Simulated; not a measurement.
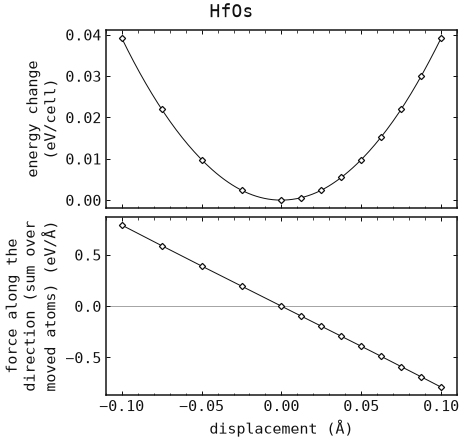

Plotted: energy change and force along the direction (sum over moved atoms) against displacement for HfOs, space group Pm-3m (No. 221).

The given structure:
```xyz
2
Lattice="3.2390 0.0000 0.0000 0.0000 3.2390 0.0000 0.0000 0.0000 3.2390" Properties=species:S:1:pos:R:3 pbc="T T T"
Hf    0.0000    0.0000    0.0000
Os    1.6195    1.6195    1.6195
```

How it was computed, with an electronic-structure code: all atoms of one element of a crystal moved along a line, all else fixed, by plane-wave density functional theory with PAW datasets, free energies less that of the undisturbed cell; scalar-relativistic. Level: PBEsol, no spin polarisation.

wave cutoff 420 eV; k mesh 14×14×14; occupations Gaussian; smearing width 0.15 eV; k shift (0, 0, 0) (mesh steps); start as given; moved element Hf; direction (0.7071, −0.7071, 0) (Cartesian unit vector).

The points at displacement −0.075, −0.025, 0.05 and 0.1 follow from computed ones by symmetry.

Is the given structure stable along this path?

Yes: the energy rises on both sides of the starting structure, which is therefore a minimum along this path.

Read off the course of the force along the direction (sum over moved atoms).

It falls from 0.79 eV/Å at displacement −0.1000 Å to −0.79 eV/Å at 0.1000 Å, and changes sign near 0.000 Å.

Note: reference crystal is not relaxed.

Cost: 9 of the runs behind this (PBEsol single point; inputs of 2 atoms) needed 4.8 to 59 s of wall time each (median 38 s), on one thread of Arm Neoverse V2. Launch command: `dft run input.yaml --threads 1 --pin off --max-ram 2560MiB --backend cpu --events-out ev --progress --plain --runs-dir out`. The hosts were shared with other jobs. The program was a development build.
